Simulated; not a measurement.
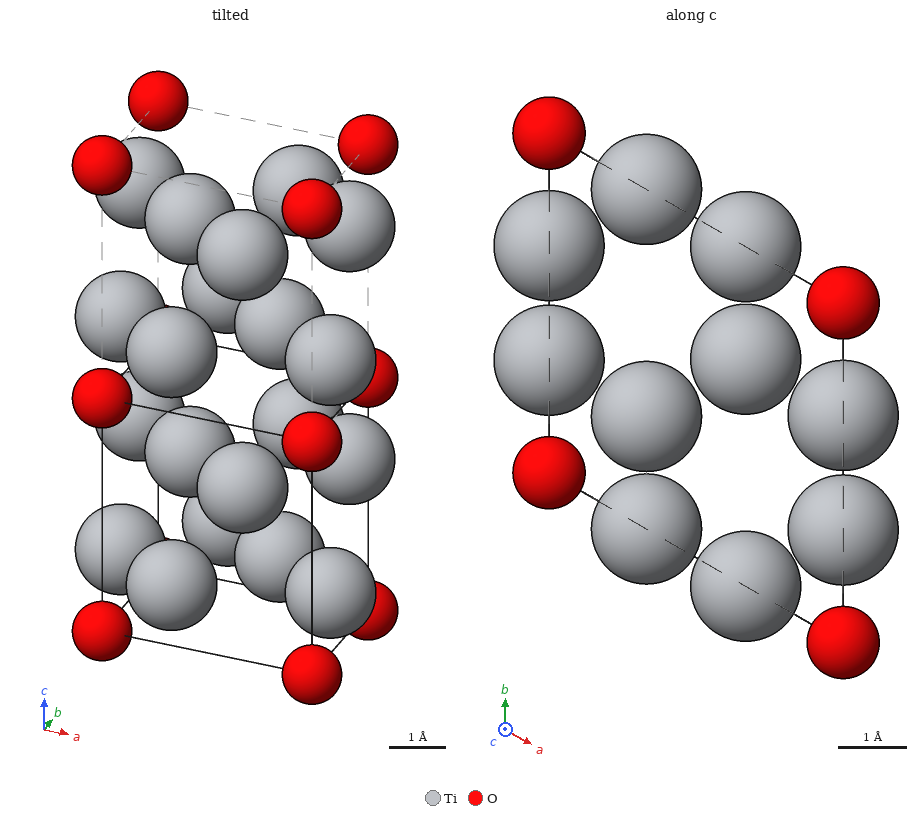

A spheres-only rendering, viewed slightly off an axis and along the c axis. The picture spans 1×1×2 cells, one conventional unit cell being drawn with solid lines.

Ti6O, space group P-31m (No. 162), a = 5.05 Å, b = 5.05 Å, c = 4.32 Å, α = 90.00°, β = 90.00°, γ = 120.00°.

Level of theory and settings: DFT PBEsol, scalar-relativistic, plane waves, PAW, a 420 eV plane-wave basis, k-points on a 12×12×8 grid, Gaussian smearing of 0.15 eV, no spin polarisation.

### How large a gap does the method give, if there is one?

No gap: in this calculation bands cross the Fermi level.

### Give the pressure and its sign.

The computed pressure is 14.7 GPa (compressed: it would expand). The stress isn't hydrostatic: its largest component is 24.9 GPa in size.

Starting structure: a structure as deposited in the Crystallography Open Database. The cell was then strained or its atoms displaced on purpose. An electronic-structure calculation with the program was run on it.

At this level of theory the cell isn't at rest (compressed, at 15 GPa), so its distances can differ from those at equilibrium, the more so the softer the solid.

Timing: the PBEsol single point behind this (7 atoms in its input) took 56 s on 2 threads of Intel Xeon at 2.5 GHz (Skylake/Cascade Lake), with a peak memory of 0.69 GiB. Command: `dft run input.yaml --threads 2 --pin off --max-ram 5120MiB --backend cpu --events-out ev --progress --plain --runs-dir out`. The host was shared with other jobs. The program was a development build.
